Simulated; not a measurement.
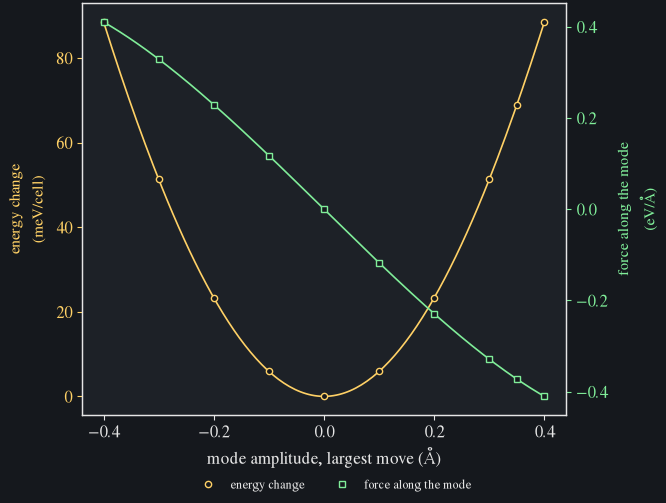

Plotted: energy change and force along the mode against mode amplitude for Te₂Mo, space group P-6m2 (No. 187).

Cell as given: a = 3.471 Å, b = 3.471 Å, c = 30.207 Å, α = 90.00°, β = 90.00°, γ = 120.00°; 9 atoms.

Method: a normal mode of the cell frozen into a crystal at growing amplitude, by plane-wave density functional theory with PAW datasets, free energies less that of the undisturbed cell; scalar-relativistic. Level: LDA, no spin polarisation.

- wave cutoff: 420 eV
- k mesh: 12×12×1
- occupations: Gaussian
- smearing width: 0.05 eV
- k shift: (0, 0, 0) (mesh steps)
- start: relaxed

The points at mode amplitude −0.3, −0.1, 0.2 and 0.4 follow from computed ones by symmetry.

Tabulate the plotted points.

```tsv
mode amplitude, largest move (Å)	energy change (meV/cell)	force along the mode (eV/Å)
-0.40	88.5	0.4104
-0.30	51.3	0.3289
-0.20	23.3	0.2291
-0.10	5.9	0.1175
0.00	0.0	0.0000
0.10	5.9	-0.1175
0.20	23.3	-0.2291
0.30	51.3	-0.3289
0.35	68.9	-0.3724
0.40	88.5	-0.4104
```

Run times: 6 of the runs behind this (LDA single point; inputs of 9 atoms) needed 45 to 58 s of wall time each (median 48 s), on 2 threads of Arm Neoverse V1 or Intel Xeon 6975P-C (Granite Rapids). The hosts were shared, so the times are rough. The program was a development build.
